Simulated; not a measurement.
Scan of the smearing width.
WO₂ (P2_1/c, 6 atoms in the cell); the program, DFT PBEsol, scalar-relativistic, plane waves, PAW; cutoff 420 eV, 14×8×8 k-mesh, Methfessel–Paxton smearing.
ΔE is the free energy less its value at the smallest setting, 0.01 eV.
Dashed lines or grey bands mark the tolerance: 1 meV/atom.
The atoms sit off their equilibrium sites.
Values: 0.2 eV, 0.05 eV, 0.02 eV and 0.01 eV.

**How do the results converge (to 1 meV/atom)?**

The free energy is within 1 meV/atom of the smallest setting's value at every setting shown, 0.2 eV included. The largest deviation is 0.2 meV/atom.

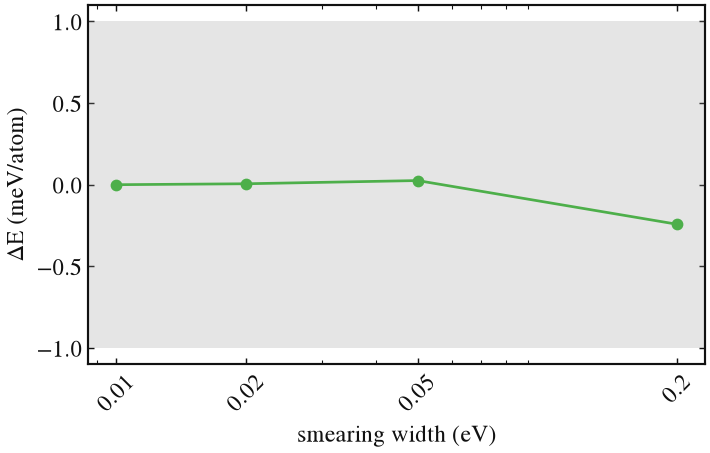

Cost: 4 timed runs behind this (PBEsol single point; inputs of 6 atoms) took 31 to 44 s of wall time each, on one thread of Intel Xeon at 2.7 GHz. The hosts were shared with other jobs. The program was a development build.
